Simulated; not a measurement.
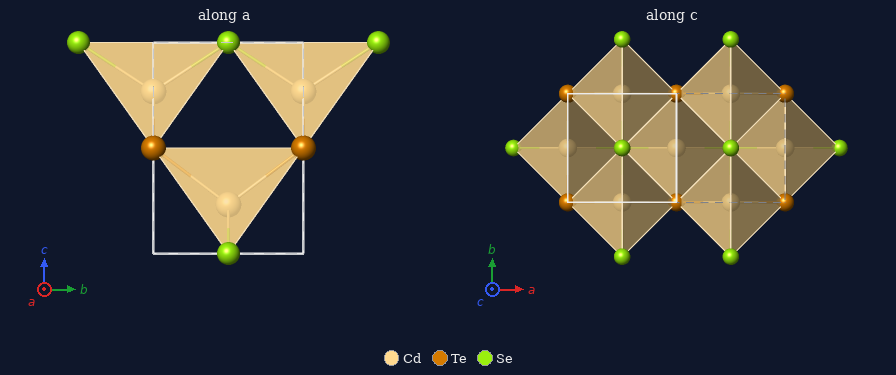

A polyhedral rendering, viewed along the a axis and along the c axis. One simulation cell is drawn solid; the view covers 2×1×1 cells. Some neighbours outside the box are added.

The input file of the run:
```yaml
crystal:
  lattice:
    - [4.495646251, 0.0, 0.0]
    - [0.0, 4.495646251, 0.0]
    - [0.0, 0.0, 6.3241106439]
  atoms:
    - { symbol: Cd, position: [0.5, 0.0, 0.7678224435] }
    - { symbol: Cd, position: [0.0, 0.5, 0.2321775565] }
    - { symbol: Te, position: [0.0, 0.0, 0.5] }
    - { symbol: Se, position: [0.5, 0.5, 0.0] }
kpoints:
  mp_grid: { grid: [6, 6, 4] }
  band_path:
    path:
      - [0.0, 0.0, 0.0]
      - [0.0, 0.5, 0.0]
      - [0.5, 0.5, 0.0]
      - [0.0, 0.0, 0.5]
      - [0.0, 0.5, 0.5]
      - [0.5, 0.5, 0.5]
    npoints: 1
hamiltonian:
  xc: pbe
scf:
  occupations: { method: fermi_dirac, width: 0.02 }
  n_extra_bands: 5
output:
  forces: true
  stress: true
  eigenvalues: true
```
Run as:
```sh
dft run input.yaml --threads 4 --pin off --max-ram 4608MiB --backend cpu --events-out ev --progress --plain --runs-dir out
```

Results below were computed with DFT, PBE, plane waves, PAW; the settings were a kinetic-energy cutoff of 420 eV, k-mesh 6×6×4, Fermi-Dirac smearing of 0.02 eV, no spin polarisation.

**Metal or not?**

A semiconductor at this level, with a gap of 0.46 eV, direct.

**Would the cell expand or shrink if it could?**

The computed pressure is 1.2 GPa (compressed: it would expand).

The initial geometry was a structure listed in the Materials Project. Earlier steps of the study may have refined or changed the cell and positions. An electronic-structure calculation with the program was run on it.

The PBE single point behind this (4 atoms in its input) needed 5.1 s of wall time on 4 threads of Intel Xeon Platinum 8259CL (Skylake/Cascade Lake), with a peak memory of 0.55 GiB. The host was shared, and the program was a development build.
